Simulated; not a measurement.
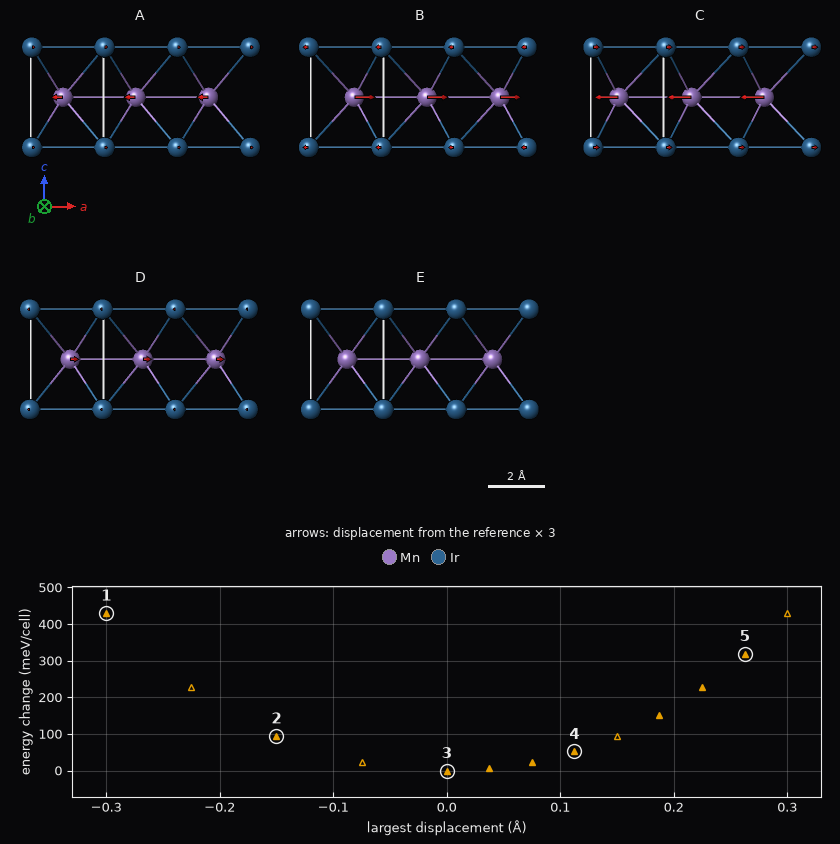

Crystalline MnIr (P4/mmm): a normal mode at the zone centre (one arbitrary combination within a set of 2 degenerate modes) is frozen in with the cell fixed, the amplitude being the largest displacement of an atom. The frames are shuffled; the numbered points of the plot belong to them. Hollow markers are points alike by symmetry, not computed again. A ball-and-stick model of the cell of the calculation, repeated 3 × 3 × 1 with one cell outlined, seen along the b axis. Red arrows: displacements from the reference.

Theory: DFT PBEsol, scalar-relativistic, plane waves, PAW. Set-up: plane-wave cutoff 420 eV; k-point mesh 22 × 22 × 16; occupations gaussian; smearing width 0.15 eV; collinear spin. Energies (free energies at the smearing named) are counted from the relaxed crystal.

### Match the frames to the points.

Point 1 is frame C (the amplitude −0.30 Å, 430 meV/cell); 2 is frame A (the amplitude −0.15 Å, 95 meV/cell); 3 is frame E (the amplitude 0.00 Å, 0 meV/cell); 4 is frame D (the amplitude 0.1125 Å, 52 meV/cell); 5 is frame B (the amplitude 0.2625 Å, 320 meV/cell). The harmonic wavenumber of the mode is 176 cm⁻¹, a stable vibration. The lowest computed point lies at the amplitude 0.00 Å (0 meV/cell). At the ends of the scan the energy is 430 meV/cell (−0.30 Å) and 430 meV/cell (0.30 Å). The well is symmetric. At the highest point the shortest interatomic distance is 2.42 Å, against 2.59 Å in the reference.

Wall-clock times, where recorded: PBEsol single point (9 runs, 2 atoms), 35 to 47 s each on 1 to 2 threads; PBEsol phonon run, 94 s on 2 threads. They ran on AMD EPYC 9R45 (Zen 5) or Intel Xeon 6975P-C (Granite Rapids). Launch command of the longest: `dft run input.yaml --threads 2 --pin off --max-ram 5120MiB --backend cpu --events-out ev --progress --plain --runs-dir out`. Each time covers all that its run computed. The hosts were shared, and the program was a development build.
